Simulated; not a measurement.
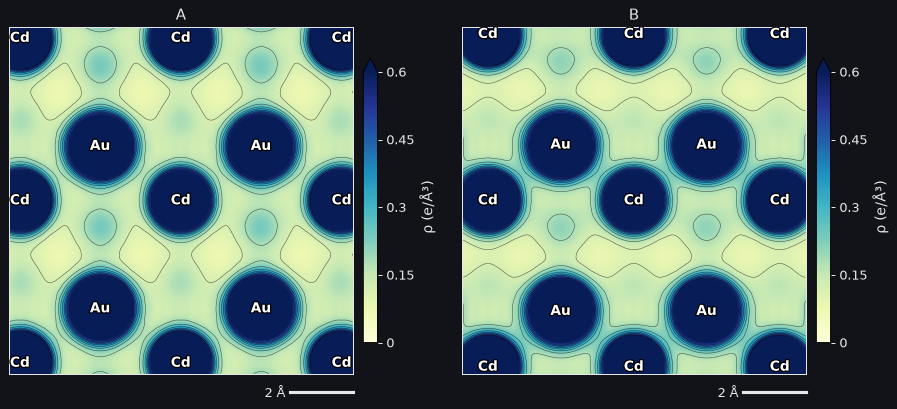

CdAu. The valence pseudo-density of two cells that differ in size and shape, on the (110) plane of each (indices in the axes of the calculation cell), at one length scale and on one colour scale; one has 19.3 and the other 20.2 Å³ an atom.

These are results of an electronic-structure code, DFT PBEsol, scalar-relativistic, plane waves, PAW, not measurements.

The density is the valence pseudo-density of a PAW calculation; it isn't the true density close to the nuclei.

The larger cell:

```yaml
crystal:
  lattice:
    - [3.00875, 0.00000, 0.00000]
    - [-1.50438, 2.60566, 0.00000]
    - [0.00000, 0.00000, 5.16061]
  atoms:
    - { symbol: Cd, position: [0.00000, 0.00000, 0.00000] }
    - { symbol: Au, position: [0.33333, 0.66667, 0.50000] }
```

The smaller cell: a = 3.082 Å, b = 3.082 Å, c = 4.682 Å, α = 90.00°, β = 90.00°, γ = 120.00°.

Q: Which is the denser cell? Describe the effect of the change.

A: Panel B is the smaller cell, by 5 % in volume. From the larger cell to the smaller, Cd–Au goes from 3.11 to 2.94 Å, and the density at its midpoint from 0.18 to 0.23 e/Å³; the pressure goes from −9 to −5 GPa.

Of two timed runs behind this (PBEsol single point; inputs of 2 atoms), the shorter took 10 s of wall time and the longer 11 s, on one thread of Intel Xeon Gold 6455B (Sapphire Rapids). Launch command: `dft run input.yaml --threads 1 --pin off --max-ram 2048MiB --backend cpu --events-out ev --progress --plain --runs-dir out`. The hosts were shared, and the program was a development build.
